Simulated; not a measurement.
Here is a crystal structure:

Space group Pm-3m (No. 221). a = 3.618 Å, b = 3.618 Å, c = 3.618 Å, α = 90.00°, β = 90.00°, γ = 90.00°
| atom | site | symmetry | x | y | z |
| --- | --- | --- | --- | --- | --- |
| Gd | 1a | m-3m | 0.0000 | 0.0000 | 0.0000 |
| Zn | 1b | m-3m | 0.5000 | 0.5000 | 0.5000 |

Summarise the structure in words.

The compound is GdZn. The atoms follow space group Pm-3m (No. 221); the Bravais lattice is primitive cubic. The prototype is caesium chloride (CsCl, B2) type. It has 2 atoms to the cell (1 Gd, 1 Zn). Each Gd has eight Zn in a cubic arrangement at 3.13 Å. Around each Zn lie eight Gd in a cubic arrangement at 3.13 Å. The bonds build a three-dimensional framework.

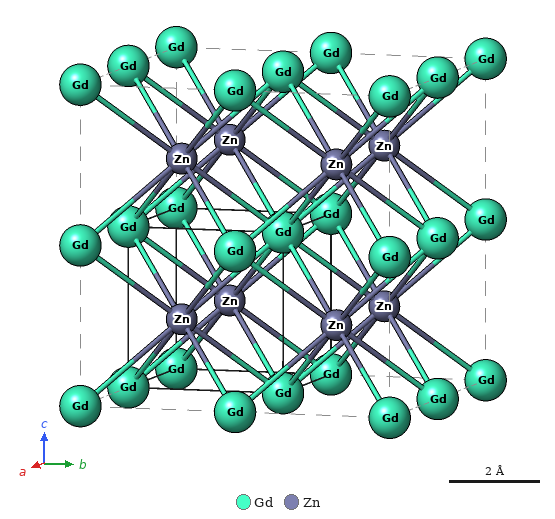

This ball-and-stick model is shown slightly off an axis. Solid lines give the conventional unit cell, repeated here 2×2×2 times.

Starting structure: a structure as deposited in the Crystallography Open Database. Earlier steps of the study may have refined or changed the cell and positions. A calculation with the program used it as input.

At this level of theory the cell isn't at rest (stretched, at -6 GPa), so its distances can differ from those at equilibrium, the more so the softer the solid.

Cost: the run behind this (2 atoms in its input) took 16 s of wall time on one thread (processor not recorded). The program was a development build.
